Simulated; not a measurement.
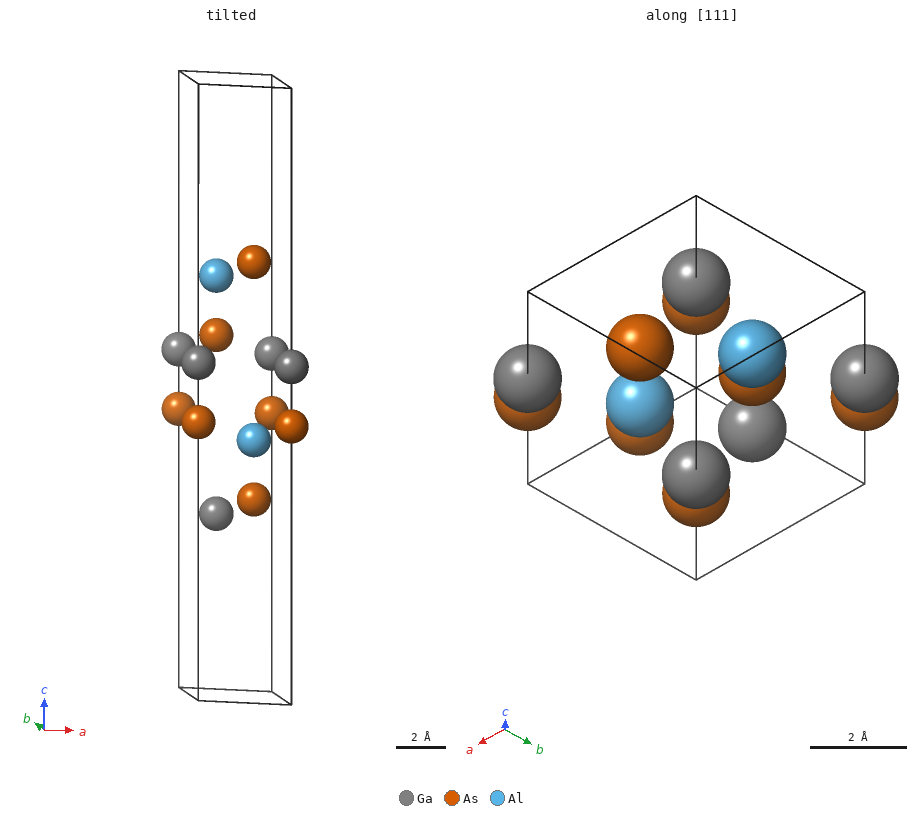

An orthographic spheres-only view of the structure, slightly off an axis and along [111]. The simulation cell is drawn as a box. Cell: a = 4.057 Å, b = 4.057 Å, c = 25.758 Å, α = 90.00°, β = 90.00°, γ = 120.00°.

What can be read from this drawing?

The structure is one of AlGaAs$_{2}$. The cell comprises 2 formula units: 2 Al, 2 Ga, 4 As. Each Al atom is coordinated by four As in a tetrahedral arrangement at about 2.5 Å. Ga takes two kinds of site: 1b with three As in a trigonal pyramidal arrangement at about 2.5 Å; 1a with four As in a tetrahedral arrangement at about 2.5 Å.

The structure was taken from a structure listed in the Materials Project, from which, or from its relaxed cell, a slab was cut. Earlier steps of the study may have refined or changed the cell and positions. It was run through an electronic-structure code as a DFT input.

Run time: the PBE single point behind this (8 atoms in its input) took 78 s on one thread of Intel Xeon at 2.5 GHz (Skylake/Cascade Lake), with a peak memory of 0.62 GiB. The host was shared, so the time is rough. The program was a development build.
